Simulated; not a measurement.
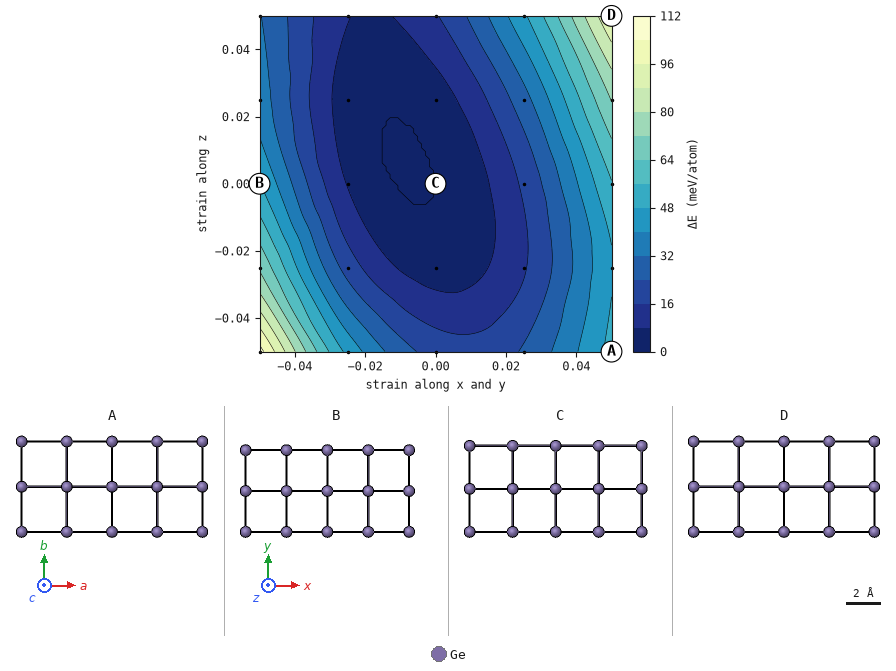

A scan of a crystal of Ge (I4_1/amd): the cell is strained equally along x and y and separately along z, with the atoms kept at their fractional coordinates. x, y and z are the Cartesian axes of the input. The map is interpolated between the computed points (dots). The lettered frames are marked on it. The picture is a ball-and-stick view of the conventional cell (2 times the calculation's cell), repeated 2 × 1 × 3 with one cell outlined, seen along the c axis. Lengths and directions refer to the drawn axes.

The calculation used an electronic-structure code, DFT PBEsol, scalar-relativistic, plane waves, PAW. (plane-wave cutoff 420 eV; k-point mesh 20 × 20 × 20; occupations gaussian; smearing width 0.15 eV; no spin polarisation). Energies (free energies at the smearing named) are counted from the cell as listed in its source, which wasn't relaxed.

### What does the map show?

In pairs of (strain along x and y; strain along z): the lowest computed point lies at (0.000, 0.000) (0.0 meV/atom), the highest at (−0.050, −0.050) (107.0 meV/atom). The valley is tilted: raising the in-plane strain is made harder by raising the strain along z. Over the ranges scanned the energy rises more along the first axis, the in-plane strain. The pressure runs from −8.6 GPa at (0.050, 0.050) to 15.9 GPa at (−0.050, −0.050). The frames lie at A (0.050, −0.050): 50.4 meV/atom, B (−0.050, 0.000): 48.4 meV/atom, C (0.000, 0.000): 0.0 meV/atom, D (0.050, 0.050): 95.7 meV/atom.

The computed points:

Rows: strain along x and y; columns: strain along z; values in meV/atom.

```csv
,−0.050,−0.025,0.000,0.025,0.050
−0.050,107.0,71.1,48.4,36.4,32.5
−0.025,46.1,20.9,7.6,4.2,8.4
0.000,21.0,4.4,0.0,4.2,15.3
0.025,25.0,15.2,17.5,28.9,46.5
0.050,50.4,47.3,55.5,72.3,95.7
```

Timing: 25 of the runs behind this (PBEsol single point; inputs of 2 atoms) took 11 to 20 s of wall time each (median 13 s), on one thread of Arm Neoverse V1 or Intel Xeon Platinum 8488C (Sapphire Rapids). Launch command: `dft run input.yaml --threads 1 --pin off --max-ram 2560MiB --backend cpu --events-out ev --progress --plain --runs-dir out`. The hosts were shared, so the times are rough. The program was a development build.
